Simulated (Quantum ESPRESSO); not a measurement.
## Ca: geometry relaxation (part 1 of 2)

System: Ca (P-1, 2 atoms in the cell).
Method: Kohn-Sham DFT of a periodic cell, BLYP with D3(BJ) two-body, SSSP 1.3 efficiency PBE, no spin polarisation (Quantum ESPRESSO 7.5).

The structure derives from a Materials Project entry. Some settings of this run were made unusual or wrong on purpose.

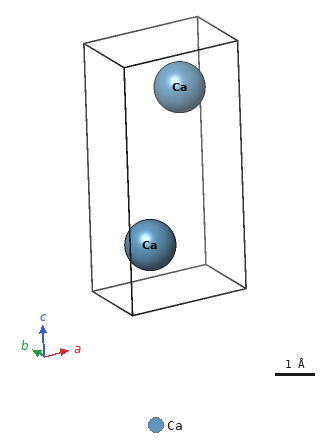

Figure 1. The structure as given in the input (ball-and-stick view of the cell of the calculation, set on other vectors, seen slightly off an axis). Near neighbours in the crystal (not all of them lie inside the picture): Ca has 11 Ca at 3.63 to 4.19 Å.

**Input**
```
&CONTROL
  calculation = 'relax'
  prefix = 'pwscf'
  outdir = './tmp'
  pseudo_dir = './pseudo'
  tprnfor = .true.
  disk_io = 'low'
  nstep = 30
  forc_conv_thr = 0.0004
  etot_conv_thr = 1d-05
/
&SYSTEM
  ibrav = 0
  nat = 2
  ntyp = 1
  ecutwfc = 55
  ecutrho = 440
  nbnd = 16
  input_dft = 'blyp'
  occupations = 'smearing'
  smearing = 'mv'
  degauss = 0.00367493
  vdw_corr = 'grimme-d3'
  dftd3_version = 4
  dftd3_threebody = .false.
/
&ELECTRONS
  conv_thr = 4d-10
  electron_maxstep = 50
  mixing_beta = 0.5
/
&IONS
  ion_dynamics = 'bfgs'
/
ATOMIC_SPECIES
Ca    40.0780 Ca_pbe_v1.uspp.F.UPF
CELL_PARAMETERS angstrom
   2.0964874600   -2.1017318100   -2.4453524600
  -2.0964874600   -2.1017318100   -2.4453524600
   0.0000000000    4.2034636200   -4.8907049200
ATOMIC_POSITIONS crystal
Ca     0.2447745500    0.2603442600    0.2327308200
Ca     0.7552254500    0.7396557400    0.7672691800
```

Hardware: 1 thread of Intel Xeon (Sapphire Rapids), 16 GiB of memory available, shared host.

Launched with:
```bash
OMP_NUM_THREADS=1 pw.x -in pw.in > pw.out
```

**Log**
```
This program is part of the open-source Quantum ESPRESSO suite
     for quantum simulation of materials; please cite
         "P. Giannozzi et al., J. Phys.:Condens. Matter 21 395502 (2009);
         "P. Giannozzi et al., J. Phys.:Condens. Matter 29 465901 (2017);
         "P. Giannozzi et al., J. Chem. Phys. 152 154105 (2020);
          URL
     in publications or presentations arising from this work. More details at

     IMPORTANT: XC functional enforced from input :
     Exchange-correlation= BLYP
                           (   1   3   1   3   0   0   0)
     Any further DFT definition will be discarded
     Please, verify this is what you really want

     gamma-point specific algorithms are used
     Message from routine setup:
     using ibrav=0 with symmetry is DISCOURAGED, use correct ibrav instead

     G-vector sticks info
     --------------------
     sticks:   dense  smooth     PW     G-vecs:    dense   smooth      PW
     Sum        1695     851    215                90691    32063    4031

     Using Slab Decomposition

     bravais-lattice index     =            0
     lattice parameter (alat)  =       7.2680  a.u.
     unit-cell volume          =     581.6981 (a.u.)^3
     number of atoms/cell      =            2
     number of atomic types    =            1
     number of electrons       =        20.00
     number of Kohn-Sham states=           16
     kinetic-energy cutoff     =      55.0000  Ry
     charge density cutoff     =     440.0000  Ry
     scf convergence threshold =      4.0E-10
     mixing beta               =       0.5000
     number of iterations used =            8  plain     mixing
     energy convergence thresh.=      1.0E-05
     force convergence thresh. =      4.0E-04
     Exchange-correlation= BLYP
                           (   1   3   1   3   0   0   0)
     nstep                     =           30

     celldm(1)=   7.268026  celldm(2)=   0.000000  celldm(3)=   0.000000
     celldm(4)=   0.000000  celldm(5)=   0.000000  celldm(6)=   0.000000

     crystal axes: (cart. coord. in units of alat)
               a(1) = (   0.545098  -0.546462  -0.635805 )
               a(2) = (  -0.545098  -0.546462  -0.635805 )
               a(3) = (   0.000000   1.092923  -1.271610 )

     reciprocal axes: (cart. coord. in units 2 pi/alat)
               b(1) = (  0.917266 -0.457489 -0.393202 )
               b(2) = ( -0.917266 -0.457489 -0.393202 )
               b(3) = ( -0.000000  0.457489 -0.393202 )

     PseudoPot. # 1 for Ca read from file:
     Ca_pbe_v1.uspp.F.UPF
     Pseudo is Ultrasoft + core correction, Zval = 10.0
     Generated by new atomic code, or converted to UPF format
     Using radial grid of  845 points,  6 beta functions with:
                l(1) =   0
                l(2) =   0
                l(3) =   1
                l(4) =   1
                l(5) =   2
                l(6) =   2
     Q(r) pseudized with  8 coefficients,  rinner =    1.500   1.500   1.500
                                                       1.500   1.500

     atomic species   valence    mass     pseudopotential
     Ca               10.00    40.07800     Ca( 1.00)

      2 Sym. Ops., with inversion, found

   Cartesian axes

     site n.     atom                  positions (alat units)
         1        Ca     tau(   1) = (  -0.0084870  -0.0216711  -0.6170998  )
         2        Ca     tau(   2) = (   0.0084870   0.0216711  -1.9261196  )

     --------------------------------------------
     DFT-D3 Dispersion Correction (no 3-body):
     --------------------------------------------
       Reference C6 values for interpolation:

         atom   Coordination number   C6
         Ca         0.000          4705.37
         Ca         0.983          3050.38
         Ca         1.935           686.67

       Values used:

         atom   Coordination number  R0_AB[au]  C6      C8
         Ca         7.804            3.877    686.67 103151.01
         Ca         7.804            3.877    686.67 103151.01

         Molecular C6 ( Ry / a.u.^6 ) =      2746.67

     number of k points=     1  Marzari-Vanderbilt smearing, width (Ry)=  0.0037
                       cart. coord. in units 2pi/alat
        k(    1) = (   0.0000000   0.0000000   0.0000000), wk =   2.0000000

     Dense  grid:    45346 G-vectors     FFT dimensions: (  50,  50,  81)

     Smooth grid:    16032 G-vectors     FFT dimensions: (  36,  36,  60)

     Check: negative core charge=   -0.000002

     Initial potential from superposition of free atoms

     starting charge      19.9891, renormalised to      20.0000
     Starting wfcs are   20 randomized atomic wfcs

     Self-consistent Calculation

     iteration #  1     ecut=    55.00 Ry     beta= 0.50
     Davidson diagonalization with overlap
     ethr =  1.00E-02,  avg # of iterations =  1.0

     Threshold (ethr) on eigenvalues was too large:
     Diagonalizing with lowered threshold

     Davidson diagonalization with overlap
     ethr =  2.28E-04,  avg # of iterations =  6.0

     total energy              =    -149.96855724 Ry
     estimated scf accuracy    <       0.04907549 Ry

     iteration #  2     ecut=    55.00 Ry     beta= 0.50
     Davidson diagonalization with overlap
     ethr =  2.45E-04,  avg # of iterations =  2.0

     total energy              =    -149.97188401 Ry
     estimated scf accuracy    <       0.01307286 Ry

     iteration #  3     ecut=    55.00 Ry     beta= 0.50
     Davidson diagonalization with overlap
     ethr =  6.54E-05,  avg # of iterations =  2.0

     total energy              =    -149.97321237 Ry
     estimated scf accuracy    <       0.00382087 Ry

     iteration #  4     ecut=    55.00 Ry     beta= 0.50
     Davidson diagonalization with overlap
     ethr =  1.91E-05,  avg # of iterations =  2.0

     total energy              =    -149.97364397 Ry
     estimated scf accuracy    <       0.00002939 Ry

     iteration #  5     ecut=    55.00 Ry     beta= 0.50
     Davidson diagonalization with overlap
     ethr =  1.47E-07,  avg # of iterations =  5.0

     total energy              =    -149.97366010 Ry
     estimated scf accuracy    <       0.00000660 Ry

     iteration #  6     ecut=    55.00 Ry     beta= 0.50
     Davidson diagonalization with overlap
     ethr =  3.30E-08,  avg # of iterations =  2.0

     total energy              =    -149.97366214 Ry
     estimated scf accuracy    <       0.00000059 Ry

     iteration #  7     ecut=    55.00 Ry     beta= 0.50
     Davidson diagonalization with overlap
     ethr =  2.95E-09,  avg # of iterations =  3.0

     total energy              =    -149.97366233 Ry
     estimated scf accuracy    <       0.00000003 Ry

     iteration #  8     ecut=    55.00 Ry     beta= 0.50
     Davidson diagonalization with overlap
     ethr =  1.29E-10,  avg # of iterations =  4.0

     total energy              =    -149.97366235 Ry
     estimated scf accuracy    <          2.4E-09 Ry

     iteration #  9     ecut=    55.00 Ry     beta= 0.50
     Davidson diagonalization with overlap
     ethr =  1.20E-11,  avg # of iterations =  3.0

     total energy              =    -149.97366236 Ry
     estimated scf accuracy    <          4.3E-10 Ry

     iteration # 10     ecut=    55.00 Ry     beta= 0.50
     Davidson diagonalization with overlap
     ethr =  2.16E-12,  avg # of iterations =  4.0

     End of self-consistent calculation

          k = 0.0000 0.0000 0.0000 (  2016 PWs)   bands (ev):

   -36.7563 -36.7406 -17.8785 -17.7366 -17.6898 -17.6800 -17.6784 -17.6482
     1.4901   4.3639   5.5322   6.9762   7.3296   7.4178   7.9991   8.0112

     the Fermi energy is     4.9356 ev

!    total energy              =    -149.97366236 Ry
     estimated scf accuracy    <          6.0E-11 Ry
     smearing contrib. (-TS)   =       0.00000000 Ry
     internal energy E=F+TS    =    -149.97366236 Ry

     The total energy is F=E-TS. E is the sum of the following terms:
     one-electron contribution =     -80.55923518 Ry
     hartree contribution      =      40.84332023 Ry
     xc contribution           =     -23.33608512 Ry
     ewald contribution        =     -86.84045580 Ry
     DFT-D3 Dispersion         =      -0.08120648 Ry

     convergence has been achieved in  10 iterations

     Forces acting on atoms (cartesian axes, Ry/au):

     atom    1 type  1   force =     0.00330967    0.00819339   -0.00781152
     atom    2 type  1   force =    -0.00330967   -0.00819339    0.00781152

     Total force =     0.016680     Total SCF correction =     0.000009

     BFGS Geometry Optimization
     Energy error            =      2.8E-04 Ry
     Gradient error          =      8.2E-03 Ry/Bohr

     number of scf cycles    =   1
     number of bfgs steps    =   0

     energy             new  =    -149.9736623569 Ry

     new trust radius        =       0.0117942962 bohr
     new conv_thr            =       0.0000000004 Ry

ATOMIC_POSITIONS (crystal)
Ca               0.2450991186        0.2598334307        0.2336691617
Ca               0.7549008814        0.7401665693        0.7663308383

     NEW-OLD atomic charge density approx. for the potential

     Check: negative core charge=   -0.000002

     Self-consistent Calculation

[... 50 further cycles ...]
     iteration #  4     ecut=    55.00 Ry     beta= 0.50
     Davidson diagonalization with overlap
     ethr =  1.05E-08,  avg # of iterations =  3.0

     total energy              =    -149.97618605 Ry
     estimated scf accuracy    <       0.00000044 Ry

     iteration #  5     ecut=    55.00 Ry     beta= 0.50
     Davidson diagonalization with overlap
     ethr =  2.19E-09,  avg # of iterations =  2.0

     total energy              =    -149.97618623 Ry
     estimated scf accuracy    <       0.00000008 Ry

     iteration #  6     ecut=    55.00 Ry     beta= 0.50
     Davidson diagonalization with overlap
     ethr =  4.25E-10,  avg # of iterations =  2.0

     total energy              =    -149.97618626 Ry
     estimated scf accuracy    <          3.0E-09 Ry

     iteration #  7     ecut=    55.00 Ry     beta= 0.50
     Davidson diagonalization with overlap
     ethr =  1.52E-11,  avg # of iterations =  2.0

     total energy              =    -149.97618626 Ry
     estimated scf accuracy    <          5.0E-10 Ry

     iteration #  8     ecut=    55.00 Ry     beta= 0.50
     Davidson diagonalization with overlap
     ethr =  2.48E-12,  avg # of iterations =  2.0

     End of self-consistent calculation

          k = 0.0000 0.0000 0.0000 (  2016 PWs)   bands (ev):

   -36.7552 -36.7423 -17.8737 -17.7430 -17.6850 -17.6783 -17.6766 -17.6501
     1.4907   4.3717   5.5219   7.0012   7.3014   7.4346   7.9989   8.0297

     the Fermi energy is     4.9527 ev
```

The Quantum ESPRESSO run behind this (2 atoms in its input) took 33 s of wall time on one thread of Intel Xeon Platinum 8488C (Sapphire Rapids). The machine was shared, so the time is rough.
